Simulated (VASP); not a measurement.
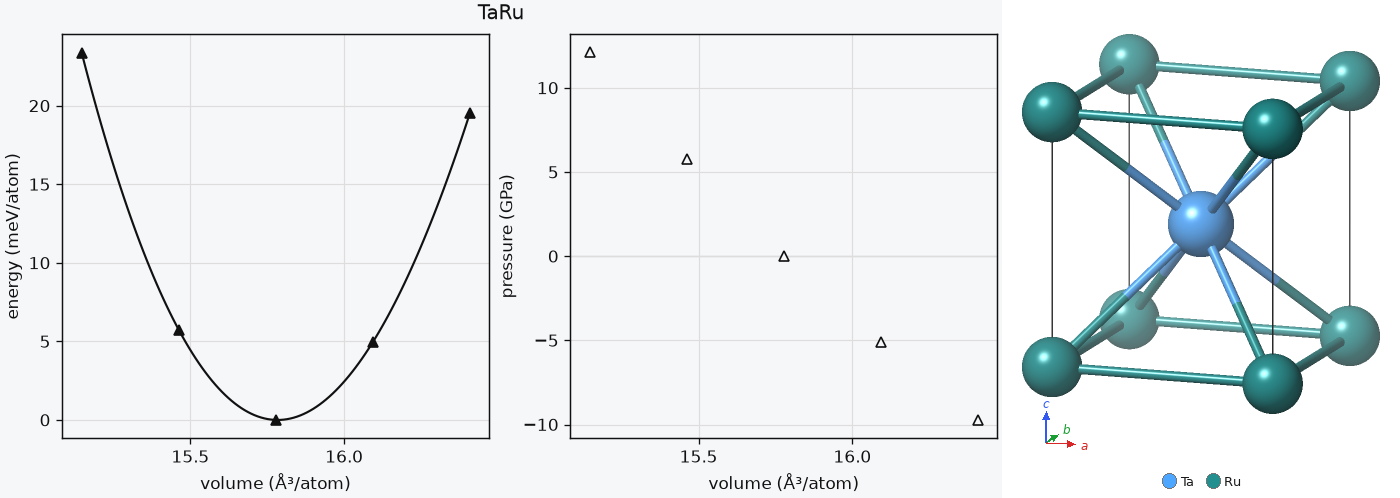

Calculation (VASP 6.6.1): plane-wave DFT, no spin polarisation; energies at scaled volumes of the given cell, shape and fractions fixed, counted from the fit's minimum, third-order Birch-Murnaghan fit. Level: r2SCAN.

k mesh 8×8×8; occupations Fermi–Dirac; smearing width 0.05 eV; potentials VASP PAW PBE potentials, recommended; wave cutoff 520 eV.

Structure:
```
Ta Ru
1.0
     3.04526    0.00000    0.00000
     0.00000    3.04526    0.00000
     0.00000    0.00000    3.40268
Ta Ru
1 1
Direct
  0.50000 0.50000 0.50000
  0.00000 0.00000 0.00000
```

**Figure.** Energy and pressure against volume for TaRu, space group P4/mmm (No. 123). The conventional cell is drawn beside the plot.

A third-order Birch–Murnaghan fit gives V0 = 15.78 Å³/atom, B0 = 271 GPa and B′ = 4.3. The energy is 23.38 meV/atom at volume 15.15 Å³/atom and 19.51 meV/atom at 16.41 Å³/atom; the lowest computed point is at volume 15.78 Å³/atom (0.00 meV/atom), and no other minimum shows among the points. The pressure falls from 12.11 GPa at volume 15.15 Å³/atom to −9.73 GPa at 16.41 Å³/atom, and changes sign near 15.78 Å³/atom.

Note: the atomic fractions, and in a volume scan the shape, are frozen while scaling, which makes layered, chain and framework solids too stiff.

Input of the run:
```
SYSTEM = TaRu
  PREC = Accurate
  ENCUT = 520
  EDIFF = 1E-7
  ISMEAR = -1
  SIGMA = 0.05
  LREAL = .FALSE.
  LASPH = .TRUE.
  NELM = 60
  ALGO = Normal
  ISIF = 2
  LWAVE = .FALSE.
  LCHARG = .FALSE.
  METAGGA = R2SCAN
  LMIXTAU = .TRUE.
```

Launched with:
```bash
cat potpaw_PBE.64/Ta_pv/POTCAR potpaw_PBE.64/Ru_pv/POTCAR > POTCAR
mpirun -np 1 vasp_std > vasp.out
```

Run times: 6 timed runs behind this (r2SCAN equation of state; inputs of 2 atoms) needed 50 s to 4.3 min of wall time each (median 52 s), on one MPI rank of Intel Xeon 6975P-C (Granite Rapids). The hosts were shared, so the times are rough.
